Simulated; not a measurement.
Given this structure:

```
In Se
1.0
    11.63823    0.00000    0.00000
     0.00000    4.11733    0.00000
    -1.68089    0.00000    4.73158
In Se
4 4
Direct
  0.38818 0.50000 0.04851
  0.11182 0.00000 0.95149
  0.88818 0.00000 0.04851
  0.61182 0.50000 0.95149
  0.16175 0.50000 0.66716
  0.33825 0.00000 0.33284
  0.66175 0.00000 0.66716
  0.83825 0.50000 0.33284
```

> Say what kind of structure these coordinates give.

Its composition is InSe. It takes space group C2/m (No. 12) on a base-centred monoclinic lattice. In the cell are 4 In, 4 Se, which makes 4 formula units. Each In atom has three Se and one In (2.68 to 2.69 Å to Se, 2.80 Å to In) around it. The neighbours of Se are three In in a trigonal pyramidal arrangement at 2.68 to 2.69 Å. The contacts within bonding distance build InSe layers parallel to (001).

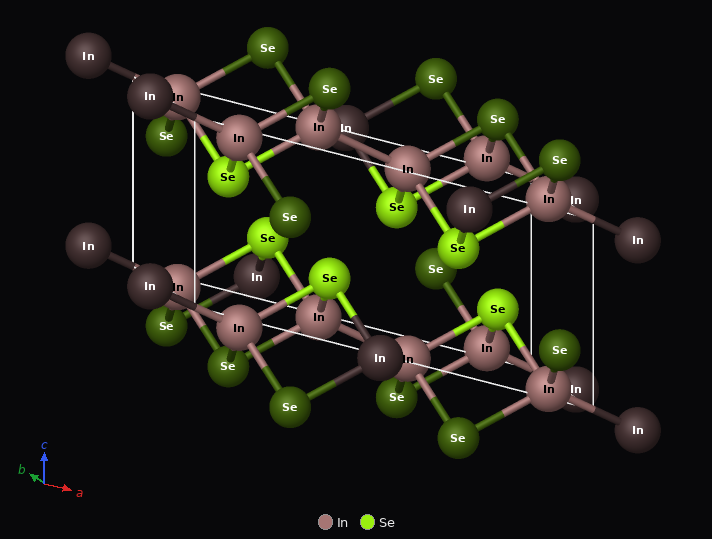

An orthographic ball-and-stick view of the structure, slightly off an axis. The wireframe shows the conventional unit cell. Bonds that leave the box are completed with the atoms at their other ends, in fainter colours. Colours: indium brown, selenium green.

The model was built from a structure as deposited in the Crystallography Open Database. The geometry comes from a coarse first relaxation with DFT r2SCAN, scalar-relativistic, plane waves, PAW.
